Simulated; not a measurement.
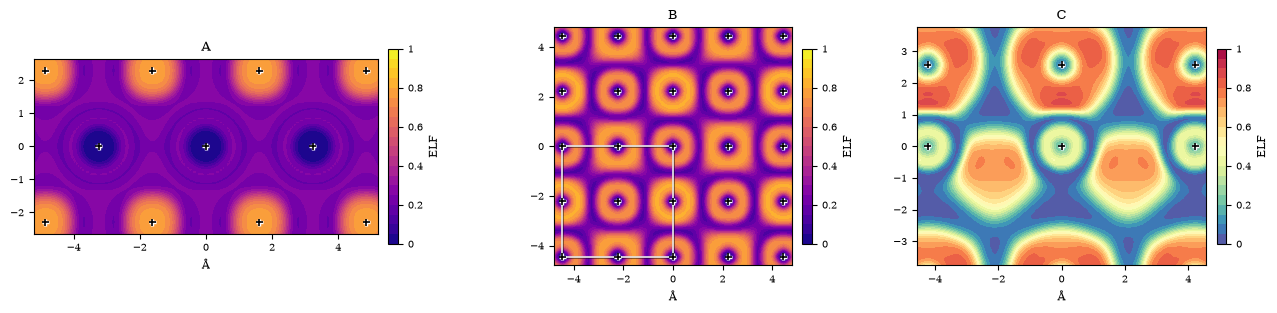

The ELF of 3 systems, each on a plane through atoms (crosses mark nuclei in the plane).

Method: DFT PBE, scalar-relativistic, plane waves, PAW.

System 1: Ta2CN, the (11̄0) plane of the conventional cell. Space group P4/mmm; a cell that goes back to a database of computed crystals (as listed there, or changed since), not necessarily the ambient phase; computed without spin polarisation.

```
Ta C N
1.0
     3.14155    0.00000    0.00000
     0.00000    3.14155    0.00000
     0.00000    0.00000    4.45281
Ta C N
2 1 1
Direct
  0.00000 0.00000 0.00000
  0.50000 0.50000 0.50000
  0.00000 0.00000 0.50000
  0.50000 0.50000 0.00000
```

System 2: MgSe, the (010) plane of the conventional cell. Space group P6₃mc; a cell that goes back to a database of computed crystals (as listed there, or changed since), not necessarily the ambient phase.

System 3: InRh, the (101) plane of the conventional cell. Space group Pm-3m; computed without spin polarisation.

### Which map belongs to which system?

Panel A is system 3, InRh: the plane holds In and Rh. In–Rh (2.80 Å): the ELF is about 0.25 at the midpoint: no shared electron pair shows on this line. Panel B is system 1, Ta2CN: the plane holds Ta, C and N. Ta–N (2.22 Å): the ELF peaks at about 0.80 in the valence shell of N, 0.7 Å from its nucleus, and is about 0.15 at the midpoint; no localised pair shows between them. Panel C is system 2, MgSe: the plane holds Mg and Se. Mg–Se (2.58 Å): the ELF peaks at about 0.85 in the valence shell of Se, 1.2 Å from its nucleus, and falls to about 0.05 next to Mg (an ionic contact with no shared pair).

Wall times: PBE single point (4 atoms), 11 s; PBE cell relaxation (2 runs, 2 to 4 atoms), 29 to 45 s each. They ran on one thread of Arm Neoverse V2 or Intel Xeon Platinum 8259CL (Skylake/Cascade Lake). Launch command: `dft run input.yaml --threads 1 --pin off --max-ram 2560MiB --backend cpu --events-out ev --progress --plain --runs-dir out`. Each time covers all that its run computed. The hosts were shared, and the program was a development build.
